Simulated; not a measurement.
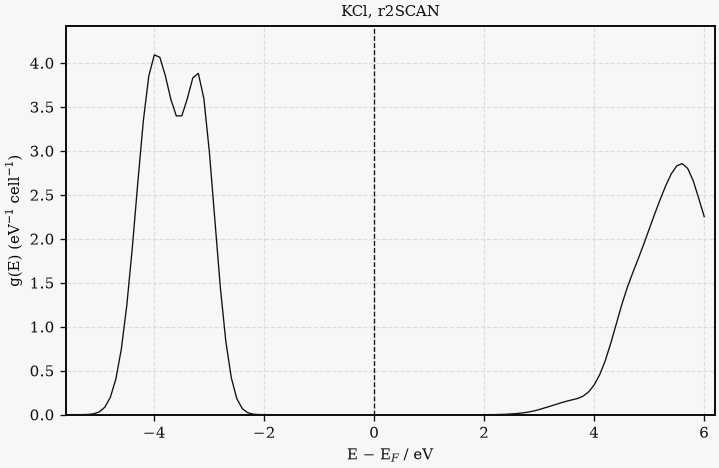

Density of states. Energies are counted from the Fermi level. The DOS curve is built from the levels of the k mesh with Gaussians 0.55 eV wide, which also blur the band edges; ripples of that width can come from the mesh.

Calculation on CsCl-type KCl, space group Pm-3m, 2 atoms in the cell; cubic a = 3.839 Å.

Method: r2SCAN, all-electron LAPW, no spin polarisation, no spin-orbit coupling, 7×7×7 k mesh.

### Metal or insulator, going by the density of states?

There is a gap; over the k points computed it is 5.55 eV (indirect; the smallest direct gap on the k mesh is 5.76 eV).

LDA, GGA and most meta-GGA functionals understate gaps. The usual form of KCl is rocksalt.

The r2SCAN band structure behind this (2 atoms in its input) took 6.7 s on one thread of Arm Neoverse V1, with a peak memory of 0.28 GiB. The host was shared, so the time is rough. The program was a development build.
